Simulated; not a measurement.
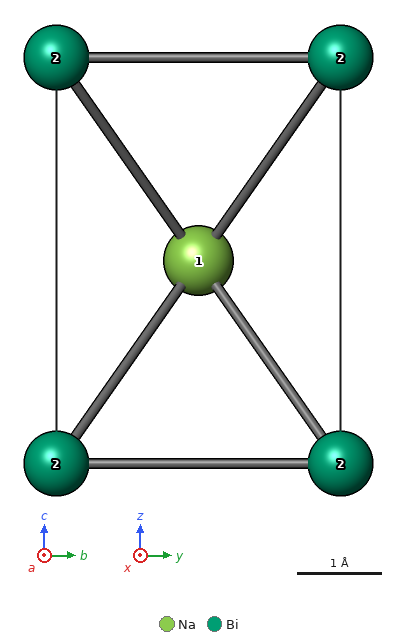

A scan of crystalline NaBi (P4/mmm): the cell is strained along z alone, with the atoms kept at their fractional coordinates. x, y and z are the Cartesian axes of the input. The picture shows the reference cell. A ball-and-stick model of the cell of the calculation, seen along the a axis.

The calculation used DFT LDA, scalar-relativistic, plane waves, PAW. Set-up: plane-wave cutoff 420 eV; k-point mesh 14 × 14 × 10; occupations gaussian; smearing width 0.15 eV; no spin polarisation. Energies (free energies at the smearing named) are counted from the cell as listed in its source, which wasn't relaxed.

```
Na Bi
1.0
     3.40520    0.00000    0.00000
     0.00000    3.40520    0.00000
     0.00000    0.00000    4.86714
Na Bi
1 1
Direct
  0.50000 0.50000 0.50000
  0.00000 0.00000 0.00000
```

Question: Give the energy at each point (the strain: −0.040, −0.020, 0.000, 0.010, 0.030, 0.040).

Answer:
```csv
strain,ΔE (meV/atom)
−0.040,−6.6
−0.020,−4.9
0.000,0.0
0.010,3.6
0.030,13.0
0.040,18.7
```

Of the computed points the lowest is at the strain −0.04, −6.6 meV/atom. At the ends of the scan the energy is −6.6 meV/atom (−0.04) and 18.7 meV/atom (0.04). The unrelaxed reference is under a pressure of −1.9 GPa, which tilts the curve. The distortion keeps the space group P4/mmm. At the strain −0.04 the cell of the drawing goes c 4.867 → 4.672 Å.

As a plot:

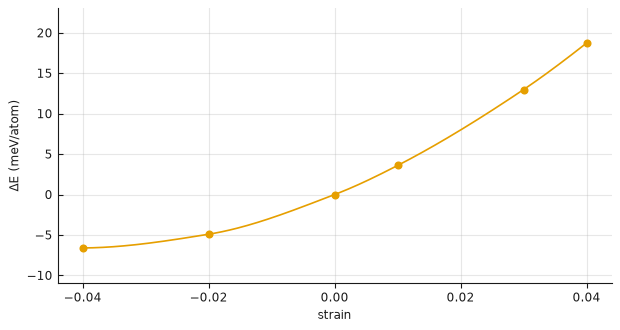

Time and hardware: 6 of the runs behind this (LDA single point; inputs of 2 atoms) took 7 to 8.8 s of wall time each (median 7.4 s), on one thread (processor not recorded). The program was a development build.
